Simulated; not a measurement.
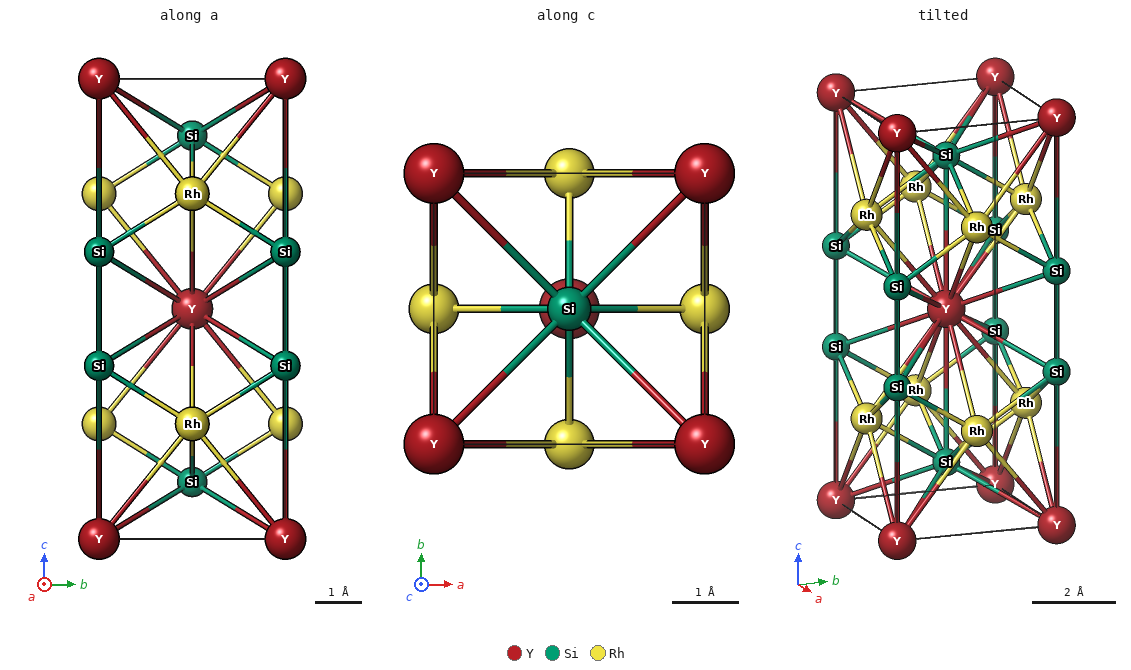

We look at a ball-and-stick model of the crystal along the a axis, along the c axis and slightly off an axis. The conventional unit cell is drawn as a box. Cell: a = 4.116 Å, b = 4.116 Å, c = 10.166 Å, α = 90.00°, β = 90.00°, γ = 90.00°.

Formula: YSi2Rh2. It is body-centred tetragonal, space group I4/mmm (No. 139). The structure is of the kind named ThCr₂Si₂ type. Cell content: 2 Y, 4 Si, 4 Rh, that is 2 formula units.

The initial geometry was a structure based on an entry of the Crystallography Open Database. The cell was then strained or its atoms displaced on purpose. It was set up as input for a calculation with the program.

Time and hardware: the r2SCAN fixed-volume relaxation behind this was stopped at its time limit after 3.1 min of wall time on one thread of Intel Xeon Platinum 8259CL (Skylake/Cascade Lake). Shared host; development build.
